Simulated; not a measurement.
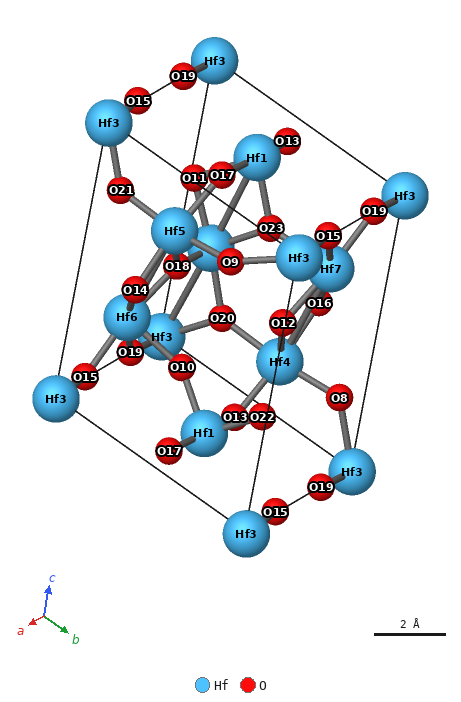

**Figure 1.** The input geometry of run A (ball-and-stick view of the cell of the calculation, seen slightly off an axis; atoms are numbered from 1 in the order of the input). An atom can appear more than once, as a periodic image.

**Hf$_{7}$O$_{16}$: one change and its effect**

System: Hf$_{7}$O$_{16}$ (defect cell, 23 atoms in the cell, total charge +1).
Method of run A: DFT PBEsol, scalar-relativistic, plane waves, PAW, spin-polarised.

The structure derives from a Materials Project entry. Text and figures count atoms from 1; the logs count them from 0 in places.

### Input, run A
```yaml
crystal:
  lattice:
    - [-4.8301248136, -4.8301248136, 0.0]
    - [-4.8301248136, 4.8301248136, 0.0]
    - [4.8301248136, 0.0, -6.4194328958]
  atoms:
    - { symbol: Hf, position: [0.5087047407, 0.5123163012, 0.0045257871] }
    - { symbol: Hf, position: [0.2500711768, 0.2666761172, 0.4976629305] }
    - { symbol: Hf, position: [-0.0082753522, 0.0053556579, -0.0094402806] }
    - { symbol: Hf, position: [0.1268179519, 0.6325278374, 0.2373867307] }
    - { symbol: Hf, position: [0.8633295232, 0.3495647862, 0.7389242902] }
    - { symbol: Hf, position: [0.6364246208, 0.1078517022, 0.256274877] }
    - { symbol: Hf, position: [0.3752444965, 0.8930171459, 0.7578601766] }
    - { symbol: O, position: [0.1283799932, 0.9405542467, 0.2584976698] }
    - { symbol: O, position: [0.9571096727, 0.6771434212, 0.8087397965], spin: 0.167 }
    - { symbol: O, position: [0.5460115503, 0.3657111484, 0.1803016415], spin: 0.167 }
    - { symbol: O, position: [0.3727752428, 0.1799850512, 0.737038466] }
    - { symbol: O, position: [0.4262276367, 0.7411905859, 0.49883493], spin: 0.167 }
    - { symbol: O, position: [0.1905861267, 0.4997893325, -0.0150535111] }
    - { symbol: O, position: [0.9464615097, 0.2559203577, 0.4989004666] }
    - { symbol: O, position: [0.6965468148, -0.008500525, -0.001919797] }
    - { symbol: O, position: [0.0769896115, 0.7389765228, 0.4925506146], spin: 0.167 }
    - { symbol: O, position: [0.8044766034, 0.4926489715, -0.0019352009] }
    - { symbol: O, position: [0.5536260443, 0.2557121554, 0.4962038367] }
    - { symbol: O, position: [0.3095138586, 0.0125110059, 0.0092751085] }
    - { symbol: O, position: [0.1234992841, 0.3253122218, 0.2436744624] }
    - { symbol: O, position: [0.8868387022, 0.0732709846, 0.7564583003], spin: 0.167 }
    - { symbol: O, position: [0.6074542056, 0.8070865035, 0.2321450558], spin: 0.167 }
    - { symbol: O, position: [0.3769539271, 0.5794146069, 0.7515568739] }
  host:
    lattice:
      - [4.8301248136, 0.0, 0.0]
      - [0.0, 4.8301248136, 0.0]
      - [0.0, 0.0, 3.2097164479]
    atoms:
      - { symbol: Hf, position: [0.0, 0.0, 0.0] }
      - { symbol: Hf, position: [0.5, 0.5, 0.5] }
      - { symbol: O, position: [0.194969903, 0.805030097, 0.5] }
      - { symbol: O, position: [0.305030097, 0.305030097, 0.0] }
      - { symbol: O, position: [0.694969903, 0.694969903, 0.0] }
      - { symbol: O, position: [0.805030097, 0.194969903, 0.5] }
total_charge: 1
basis:
  ecutwfc: 420
  xc_grid: 2
kpoints:
  mp_grid: { grid: [2, 2, 2], shift: [0.0, 0.0, 0.0] }
hamiltonian:
  xc: pbesol
scf:
  occupations: { method: gaussian, width: 0.01 }
output:
  forces: true
  stress: false
  eigenvalues: true
  populations: true
  charged_corrections:
    defect_position: [0.75, 0.75, 0.5]
    epsilon: [[27.3137, 0.0, 0.0], [0.0, 27.3137, 0.0], [0.0, 0.0, 31.2391]]
magnetization:
  spin_polarized: true
relax:
  adjacent_minimum: "off"
  f_tol: 0.025
  max_steps: 45
```

Command:
```bash
dft run input.yaml --threads 4 --pin off --max-ram 10240MiB --backend cpu --events-out ev --progress --plain --runs-dir out
```

Hardware: 4 threads of Arm Neoverse N1, 24 GiB of memory available, shared host.

### Output, shortened to warnings, some set-up lines, iterations and results (run A)
```
Basis set: ecut = 420 eV, 5841 PW (Γ), exchange–correlation on 96×96×108 points (8 copies of the dense FFT grid, shifted against one another)
Symmetry: 1 space group operations
k-points: 8
Initial density: superposition of atomic densities (chi_scale 0.1, normalization cell, long waves kept (reshape's long-wave potential 0.16 eV rms))
[...]
SCF iter   1: F=—  HF=-118213.499578 eV  |F-HF|=—  |Δ(HF+E_count)|=         —  Δρ=7.16e-2 (↑6.68e-2 ↓7.16e-2)  dr2=7.45e1  dr2_m=2.89e-1  M=1.246 μB ∫|m|=1.590 μB  β_m=0.30  …
SCF iter   2: F=—  HF=-118200.948780 eV  |F-HF|=—  |Δ(HF+E_count)|=    1.26e1  Δρ=4.58e-2 (↑3.99e-2 ↓4.58e-2)  dr2=3.30e1  dr2_m=4.69e-1  M=1.591 μB ∫|m|=2.117 μB  β_m=0.50  …
SCF iter   3: F=—  HF=-118194.354771 eV  |F-HF|=—  |Δ(HF+E_count)|=    6.59e0  Δρ=2.14e-2 (↑1.91e-2 ↓2.14e-2)  dr2=7.37e0  dr2_m=1.86e-1  M=1.500 μB ∫|m|=2.598 μB  β_m=0.57  …
SCF iter   4: F=—  HF=-118195.186933 eV  |F-HF|=—  |Δ(HF+E_count)|=   8.32e-1  Δρ=1.37e-2 (↑1.37e-2 ↓9.87e-3)  dr2=2.08e0  dr2_m=1.05e-1  M=2.000 μB ∫|m|=3.075 μB  β_m=0.66  …
SCF iter   5: F=—  HF=-118195.243912 eV  |F-HF|=—  |Δ(HF+E_count)|=   5.70e-2  Δρ=9.50e-3 (↑7.75e-3 ↓9.50e-3)  dr2=8.85e-1  dr2_m=5.42e-2  M=2.000 μB ∫|m|=3.193 μB  β_m=0.72  …
[... 91 lines ...]
SCF iter   7: F=—  HF=-118195.311759 eV  |F-HF|=—  |Δ(HF+E_count)|=   9.94e-8  Δρ=2.91e-6 (↑2.91e-6 ↓2.76e-6)  dr2=5.02e-8  dr2_m=7.13e-9  M=2.000 μB ∫|m|=3.308 μB  β_m=0.82  …
SCF iter   8: F=—  HF=-118195.311759 eV  |F-HF|=—  |Δ(HF+E_count)|=   1.98e-8  Δρ=4.11e-6 (↑4.11e-6 ↓2.35e-6)  dr2=1.25e-7  dr2_m=5.78e-9  M=2.000 μB ∫|m|=3.308 μB  β_m=0.68  …
SCF iter   9: F=-118195.311759 eV  HF=-118195.311759 eV  |F-HF|=1.72e-8  |Δ(HF+E_count)|=   1.04e-8  Δρ=1.55e-6 (↑1.55e-6 ↓1.31e-6)  dr2=2.24e-8  dr2_m=1.26e-9  M=2.000 μB …
SCF 8 converged in 9 iterations: F = -118195.311759 eV  dr2 = 2.24e-8
relax step   8: F+E_penalty+E_count = -118195.31175878 eV  Δ(F+E_penalty+E_count) = -1.884e-4 eV  max|allowed force component| = 1.774e-2 eV/Å  Δτ_max = 0.0034 Å  (9 SCF …
SCF converged after 9 iterations
Magnetization: 2.0000 μB (139.5000 up, 137.5000 down)
Absolute magnetization: 3.3587 μB (∫|ρ↑−ρ↓|, with the PAW one-centre terms)
Spin contamination: 0.8482 ħ² per cell (⟨S²⟩ above its minimum at these occupations)
Per-site moments (μB) at R_I (Å): [(-0.0023730265963185907, 0.8095910851857945), (0.003017290761314229, 0.8517843089964217), (-0.0023282757249617606, 0.8093960617785081), (0.002277284583310198, 0.8369371353109405), (-0.0020382650201926883, 0.8079553915543606), (-0.0020423800330644443, …
Free energy (F): -118195.311759 eV
Harris-Foulkes:  -118195.311759 eV  (|F-HF|=1.72e-8)
Internal energy: -118195.311754 eV  (E = F + TS)
E sigma→0 (E₀):  -118195.311757 eV
Entropy (-TS):   -0.000004 eV (-0.000 meV/atom)
Fermi energy:    9.930442 eV
--- Per-component energies (eV) ---
  E_band       = -901.038064
  E_kinetic    = 5715.607245
  E_local      = -51161.331717  (includes V_loc(G=0)·N_el)
  E_nonlocal   = -7881.731591
  E_hartree    = 23191.409759
  E_xc         = -3229.239300
  E_vxc        = -3330.540744  (∫ρ·V_xc dr)
  E_paw        = -50086.117426  (= ΣΔE_a)
  E_vpaw       = 9374.096615  (= ΣTr[D̂ρ^β])
  E_aug_tail   = 0.038909  (compensation charges beyond the density's cutoff)
  E_ewald      = -34753.269881
  E_core_change = 9.322248  (= ΣΔE_core)
  E_smearing   = -0.000004  (= −TS)
  E_closure    = -0.000000  (closes the sum)
  E_deformation_potential = 19.538597  (in the stress; not in F)
  Σ components = -118195.311759   (vs F -118195.311759, Δ=0.00e0)
--- Forces (eV/Å), atoms counted from 1 ---
  atom   1  Hf     0.00718461     0.00884265    -0.01774349
  atom   2  Hf    -0.00987831     0.01271349    -0.00612063
  atom   3  Hf    -0.00588147    -0.00416283     0.00825926
  atom   4  Hf    -0.00490743     0.00549724    -0.00540081
  atom   5  Hf     0.01114701     0.00119068     0.00294353
  atom   6  Hf    -0.00416115    -0.00647097    -0.00419069
[...]
```

Run B used a changed input.

### The two runs side by side

| quantity | run A | run B |
| --- | --- | --- |
| outcome | converged | converged |
| free energy per atom (eV) | −5138.9266 | −5138.0551 |
| gap on the mesh (eV) | 0.00 | 0.18 |
| net moment of the cell (μB) | 2.00 | 3.00 |
| absolute moment of the cell (μB) | 3.36 | 3.33 |
| largest force (eV/Å) | 0.021 | 0.023 |
| SCF iterations | 85 | 52 |
| irreducible k-points | 8 | 8 |
| wall time (shared host) | 5.1 min | 3.8 min |

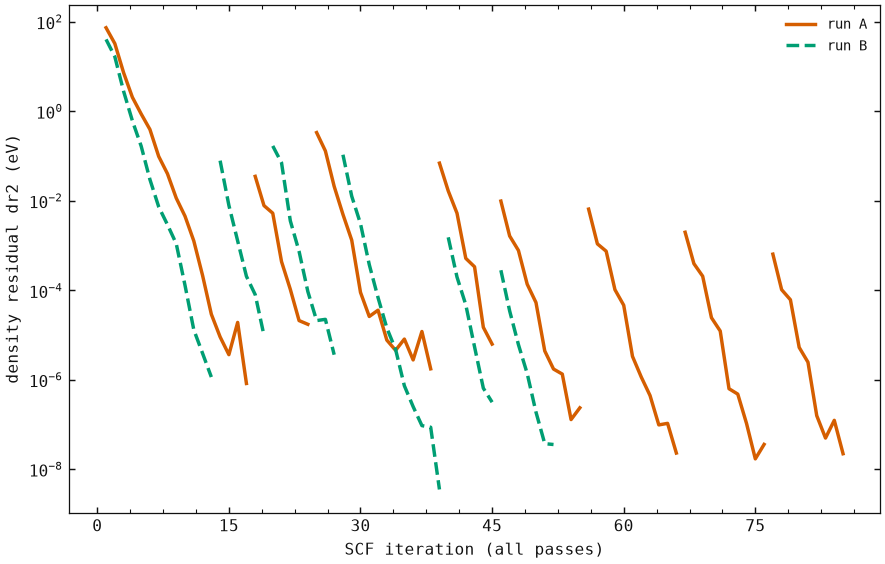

**Figure 2.** Convergence of the two runs: density residual dr2 against the SCF iteration. A break in a curve parts two SCF passes. Run A takes 85 iterations in all, and run B takes 52.

What was changed in the input?

The change (lines with − go, lines with + come):
```diff
-total_charge: 1
+total_charge: -1
```

The total energies belong to different systems, so their difference says nothing on which is more stable or more accurate. A gap of 0.18 eV opens on the mesh, where run A has none. The net moment of the cell goes from 2.00 to 3.00 μB. A charged cell is computed with a uniform neutralising background, so its energy and pressure depend on the cell and aren't those of a real crystal. The SCF takes 52 iterations over all geometry steps against 85.

### Output, shortened to warnings, some set-up lines, iterations and results (run B)
```
Basis set: ecut = 420 eV, 5841 PW (Γ), exchange–correlation on 96×96×108 points (8 copies of the dense FFT grid, shifted against one another)
Symmetry: 1 space group operations
k-points: 8
Initial density: superposition of atomic densities (chi_scale 0.1, normalization cell, long waves kept (reshape's long-wave potential 0.16 eV rms))
[...]
SCF iter   1: F=—  HF=-118180.935177 eV  |F-HF|=—  |Δ(HF+E_count)|=         —  Δρ=6.05e-2 (↑4.95e-2 ↓6.05e-2)  dr2=4.09e1  dr2_m=3.34e-1  M=1.744 μB ∫|m|=1.803 μB  β_m=0.30  …
SCF iter   2: F=—  HF=-118173.560360 eV  |F-HF|=—  |Δ(HF+E_count)|=    7.37e0  Δρ=4.06e-2 (↑2.78e-2 ↓4.06e-2)  dr2=1.68e1  dr2_m=5.74e-1  M=2.464 μB ∫|m|=2.507 μB  β_m=0.49  …
SCF iter   3: F=—  HF=-118172.920754 eV  |F-HF|=—  |Δ(HF+E_count)|=   6.40e-1  Δρ=1.63e-2 (↑1.63e-2 ↓1.60e-2)  dr2=2.83e0  dr2_m=2.18e-1  M=3.000 μB ∫|m|=3.129 μB  β_m=0.63  …
SCF iter   4: F=—  HF=-118175.157711 eV  |F-HF|=—  |Δ(HF+E_count)|=    2.24e0  Δρ=8.17e-3 (↑8.17e-3 ↓7.35e-3)  dr2=6.21e-1  dr2_m=9.10e-3  M=3.000 μB ∫|m|=3.232 μB  β_m=0.60  …
SCF iter   5: F=—  HF=-118175.116468 eV  |F-HF|=—  |Δ(HF+E_count)|=   4.12e-2  Δρ=5.62e-3 (↑2.74e-3 ↓5.62e-3)  dr2=1.69e-1  dr2_m=1.71e-2  M=3.000 μB ∫|m|=3.270 μB  β_m=0.72  …
[... 54 lines ...]
SCF iter   5: F=—  HF=-118175.268399 eV  |F-HF|=—  |Δ(HF+E_count)|=   5.85e-8  Δρ=6.38e-6 (↑3.34e-6 ↓6.38e-6)  dr2=1.91e-7  dr2_m=2.68e-8  M=3.000 μB ∫|m|=3.308 μB  β_m=0.79  …
SCF iter   6: F=—  HF=-118175.268399 eV  |F-HF|=—  |Δ(HF+E_count)|=   1.08e-7  Δρ=2.69e-6 (↑2.09e-6 ↓2.69e-6)  dr2=3.76e-8  dr2_m=5.25e-9  M=3.000 μB ∫|m|=3.308 μB  β_m=0.83  …
SCF iter   7: F=-118175.268399 eV  HF=-118175.268399 eV  |F-HF|=3.54e-8  |Δ(HF+E_count)|=   8.38e-9  Δρ=2.47e-6 (↑1.23e-6 ↓2.47e-6)  dr2=3.60e-8  dr2_m=2.48e-9  M=3.000 μB …
SCF 6 converged in 7 iterations: F = -118175.268399 eV  dr2 = 3.60e-8
relax step   6: F+E_penalty+E_count = -118175.26839875 eV  Δ(F+E_penalty+E_count) = -4.785e-4 eV  max|allowed force component| = 1.985e-2 eV/Å  Δτ_max = 0.0042 Å  (7 SCF …
SCF converged after 7 iterations
Magnetization: 3.0000 μB (141.0000 up, 138.0000 down)
Absolute magnetization: 3.3279 μB (∫|ρ↑−ρ↓|, with the PAW one-centre terms)
Spin contamination: 0.0158 ħ² per cell (⟨S²⟩ above its minimum at these occupations)
Per-site moments (μB) at R_I (Å): [(-0.004584581889047002, 0.8046705038973845), (-0.0005889876504016207, 0.8494249901408271), (-0.004632115688061062, 0.805521155574036), (-0.0038008598658840222, 0.8321189136522184), (-0.002966801008618876, 0.8061840124923096), (-0.003003126844131795, …
Free energy (F): -118175.268399 eV
Harris-Foulkes:  -118175.268399 eV  (|F-HF|=3.54e-8)
Internal energy: -118175.268399 eV  (E = F + TS)
E sigma→0 (E₀):  -118175.268399 eV
Fermi energy:    10.426595 eV
--- Per-component energies (eV) ---
  E_band       = -866.027942
  E_kinetic    = 5759.783564
  E_local      = -51033.516675  (includes V_loc(G=0)·N_el)
  E_nonlocal   = -7877.831047
  E_hartree    = 23143.092665
  E_xc         = -3252.583963
  E_vxc        = -3361.106440  (∫ρ·V_xc dr)
  E_paw        = -50094.638062  (= ΣΔE_a)
  E_vpaw       = 9360.416857  (= ΣTr[D̂ρ^β])
  E_aug_tail   = 0.039432  (compensation charges beyond the density's cutoff)
  E_ewald      = -34828.936560
  E_core_change = 9.322248  (= ΣΔE_core)
  E_smearing   = -0.000000  (= −TS)
  E_closure    = 0.000000  (closes the sum)
  E_deformation_potential = -19.538597  (in the stress; not in F)
  Σ components = -118175.268399   (vs F -118175.268399, Δ=0.00e0)
--- Forces (eV/Å), atoms counted from 1 ---
  atom   1  Hf    -0.00309204     0.00062636     0.01105032
  atom   2  Hf    -0.00164862    -0.00329891     0.01599375
  atom   3  Hf    -0.00999180    -0.00790858     0.01879217
  atom   4  Hf     0.00423560    -0.00324249     0.00023772
  atom   5  Hf    -0.00532304     0.00551458    -0.00073339
  atom   6  Hf     0.01206858    -0.01588724     0.00826449
  atom   7  Hf    -0.00150110    -0.00397286     0.01985008
[...]
```

For both runs: The cell is charged and computed with a neutralising background, so its energy and pressure depend on the cell and aren't those of a real crystal. Spin–orbit coupling is left out, which matters for Hf. The k-point mesh may be coarse for a cell of this size, so the results may not be converged. For run B: The mesh needn't hold the band edges, so the true gap of this method can differ.
